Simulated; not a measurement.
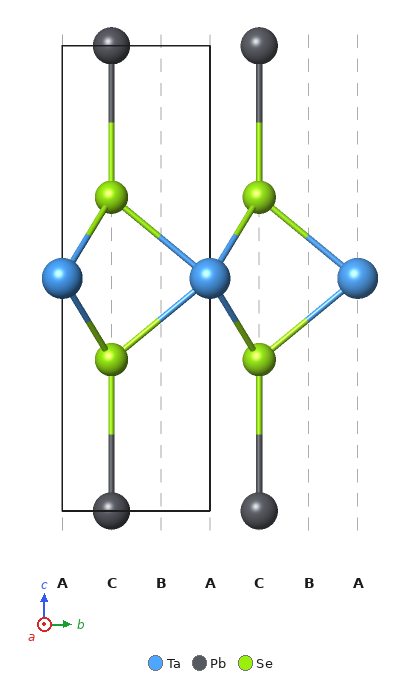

Projection along an edge of the hexagonal mesh, stacking direction c upwards. The dashed lines mark the three columns A (0, 0), B (1/3, 2/3) and C (2/3, 1/3). The sequence starts with the first layer at or above the cell's origin.

System TaPbSe2 (space group P-6m2, No. 187); source of the atomic positions: a calculation's input that goes back to an entry of the Crystallography Open Database (an earlier step may have relaxed or displaced it).

Question: List the layers of one repeat.

Answer: Pb(C) – Se(C) – Ta(A) – Se(C) (four layers in 9.50 Å).

Question: How are the Se layers alone stacked?

Answer: Se layers alone: CC, a sequence in which some neighbouring layers lie directly above each other.

Question: Which positions between or in the Se layers do the other atoms fill?

Answer: Ta: one trigonal-prismatic site; Pb: one linear site, counted in one hexagonal cell.

Heights of the layers:

```tsv
layer	atoms (column)	height (Å)	to next (Å)
1	Pb(C)	0.00	3.09
2	Se(C)	3.09	1.66
3	Ta(A)	4.75	1.66
4	Se(C)	6.41	3.09
```

The PBE single point behind this (4 atoms in its input) took 3.8 min on one thread of Intel Xeon Platinum 8175M (Skylake/Cascade Lake). Launch command: `dft run input.yaml --threads 1 --pin off --max-ram 2560MiB --backend cpu --events-out ev --progress --plain --runs-dir out`. The host was shared with other jobs. The program was a development build.
